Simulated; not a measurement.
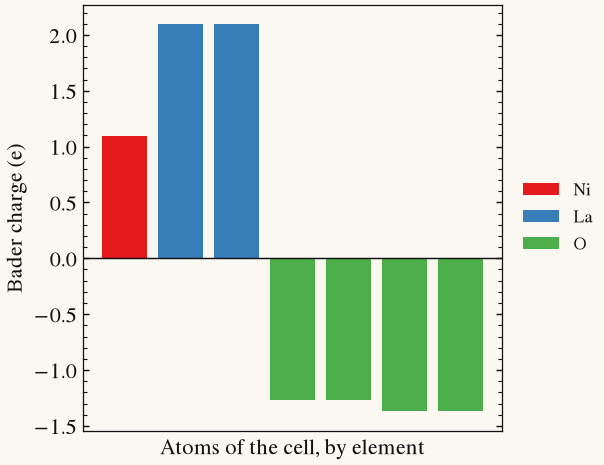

Bader charges of the atoms (positive: electrons lost).

System: La2NiO4, space group I4/mmm (No. 139), 7 atoms in the cell, a database entry, rescaled.

Computed with an electronic-structure code: DFT with r2SCAN, PAW plane waves, no spin polarisation, 9×9×9 k mesh, 500 eV cutoff.

What are the charges by element?

Answer. The Bader charges are La +2.09 e, Ni +1.10 e and O from −1.37 to −1.27 e. Summed over the cell, La gives up most (4.2 e) and O takes most (5.3 e).

The run behind this (7 atoms in its input) took 67 s of wall time on one thread (processor not recorded). The program was a development build.
